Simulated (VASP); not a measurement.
System: SiO₂, space group P4_2/mnm (No. 136).

Structure:
```xyz
6
Lattice="4.1544 0.0000 0.0000 0.0000 4.1544 0.0000 0.0000 0.0000 2.6660" Properties=species:S:1:pos:R:3 pbc="T T T"
Si    0.0000    0.0000    0.0000
Si    2.0772    2.0772    1.3330
O     1.2687    1.2687    0.0000
O     0.8085    3.3459    1.3330
O     2.8856    2.8856    0.0000
O     3.3459    0.8085    1.3330
```

Computed with VASP 6.6.1: plane-wave DFT, no spin polarisation; elastic constants in Voigt order on the axes of the given cell. Level: LDA.

| setting | value |
| --- | --- |
| k mesh | 8×8×10 |
| occupations | Gaussian |
| smearing width | 0.03 eV |
| potentials | VASP PAW LDA potentials, recommended |
| wave cutoff | 600 eV |
| read at | relaxed atoms |

The cell shown is the relaxed one, at which the result was read.

What does the calculation give for the sound velocities against the direction of travel in the xy, xz and yz planes, from the elastic constants and the density?

Along x the longitudinal wave runs at 10.23 km/s and the transverse ones at 8.68 and 7.67 km/s; along y the longitudinal wave runs at 10.23 km/s and the transverse ones at 8.68 and 7.67 km/s; along z the longitudinal wave runs at 13.12 km/s and the transverse ones at 7.67 and 7.67 km/s; along x + y they run at 12.40, 7.67 and 5.14 km/s (density 4.34 g/cm³). Over all directions E runs from 328 to 644 GPa, a ratio of 1.96. E is 328 GPa along x, 328 GPa along y and 638 GPa along z, and 636 GPa along the body diagonal x + y + z. The Hill averages are K = 314 GPa and G = 222 GPa; K/G = 1.41.

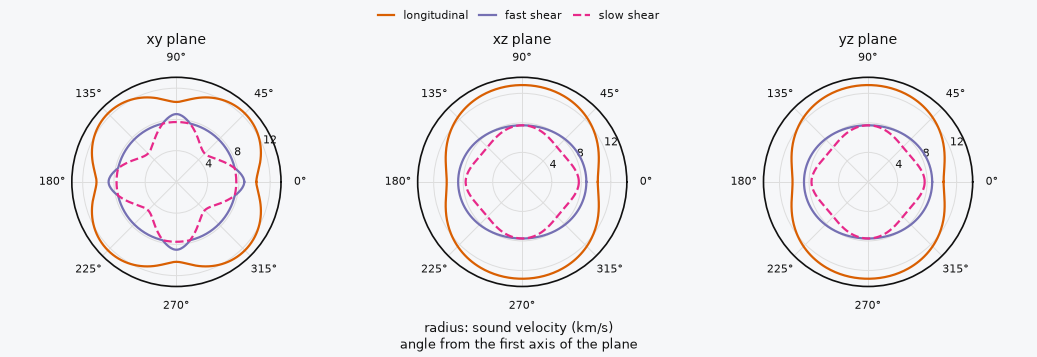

The LDA elastic-constant run behind this (6 atoms in its input) took 7.1 min of wall time on 2 MPI ranks of Intel Xeon 6975P-C (Granite Rapids). Launch command: `mpirun -np 2 vasp_std > vasp.out`. The host was shared with other jobs.
